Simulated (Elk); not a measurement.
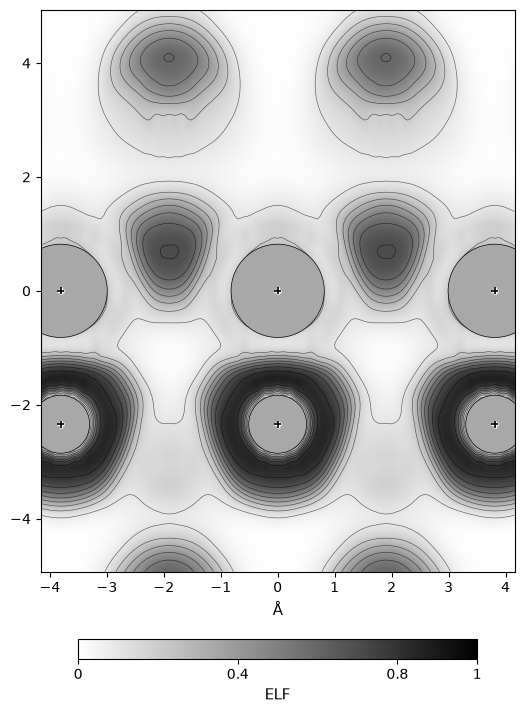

The electron localisation function on a plane through atoms (crosses mark nuclei in the plane; grey discs cover the cores).

Level of theory: Elk 11.2.3 (patched build), DFT, PBE, all-electron APW+lo, Dirac cores, scalar-relativistic bands.

Candidates:
A. K₂S, a = 7.39 Å, b = 7.39 Å, c = 7.39 Å, α = 90.00°, β = 90.00°, γ = 90.00°. Space group Fm-3m.
B. CuCl, a = 3.81 Å, b = 3.81 Å, c = 9.16 Å, α = 90.00°, β = 90.00°, γ = 120.00°. Space group R3m; a cell that goes back to a database of computed crystals (as listed there, or changed since), not necessarily the ambient phase; computed without spin polarisation.

Which candidate gave the map?

Answer. Candidate B: CuCl on the (100) plane of the conventional cell, which holds Cu and Cl. Cu–Cl (2.34 Å): the ELF peaks at about 0.85 in the valence shell of Cl, 0.8 Å from its nucleus, and is about 0.35 at the midpoint.

Timing: of two timed runs behind this (inputs of 2 to 3 atoms), the shorter took 2.3 min of wall time and the longer 4.8 min, on one thread of Arm Neoverse N1. Launch command: `OMP_NUM_THREADS=1 elk`. The hosts were shared with other jobs.
